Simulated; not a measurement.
```
La
1.0
     3.75000    0.00000    0.00000
    -1.87500    3.24760    0.00000
     0.00000    0.00000    6.07000
La
2
Direct
  0.66667 0.33333 0.75000
  0.33333 0.66667 0.25000
```

Space group P6₃/mmc; computed pressure about −3 GPa in this cell.

Theory: Kohn-Sham DFT of a periodic cell, LDA, built-in PAW.

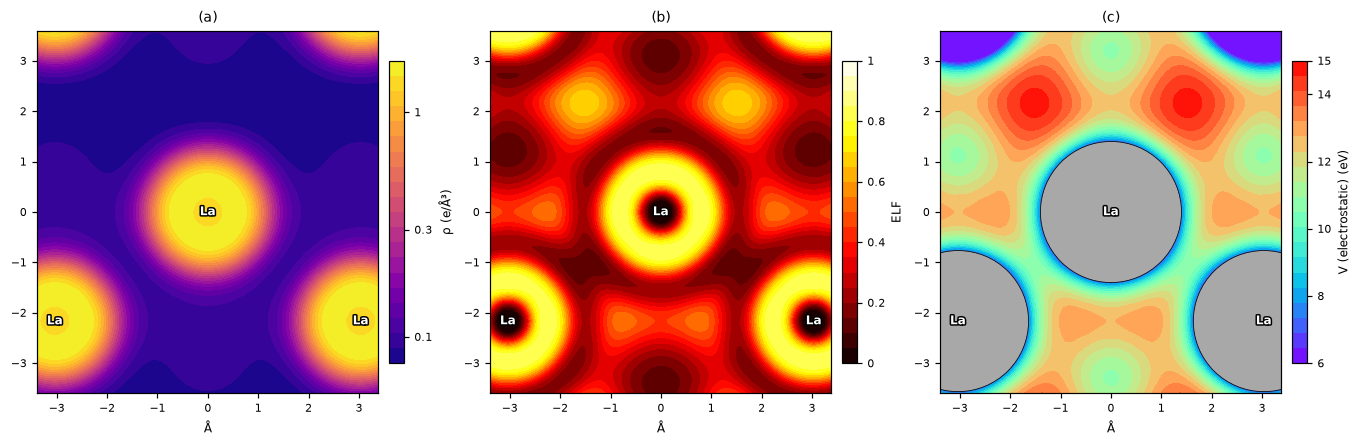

La. (a) valence charge density (pseudo); (b) electron localisation function; (c) electrostatic potential energy of an electron on the (110) plane of the conventional cell. Grey discs cover the atomic cores in the potential map.

The density is the valence pseudo-density of a PAW calculation; it isn't the true density close to the nuclei.

Describe what can be read from this map.

Answer.
- Atoms in the plane: La.
- La–La (3.73 Å): ρ is about 0.1 e/Å³ halfway; the ELF is about 0.15 at the midpoint (no shared electron pair shows on this line).
- Between the atoms the lowest density in this plane is 0.08 e/Å³.
- The features right at La lie inside the PAW spheres, where the map follows smoothed inner orbitals and isn't to be read closely.
- Outside the cores the potential energy rises away from the atoms and is highest about 2.6 Å from the nearest atoms; its zero is arbitrary.

Metal or insulator at this level of theory?

Answer. It has no gap at the Fermi level in this calculation.

The run behind this (2 atoms in its input) needed 1.6 s of wall time on 2 threads of Arm Neoverse V1, with a peak memory of 0.3 GiB. Launch command: `dft run input.yaml --threads 2 --pin off --max-ram 5632MiB --backend cpu --events-out ev --progress --plain --runs-dir out`. The host was shared, so the time is rough. The program was a development build.
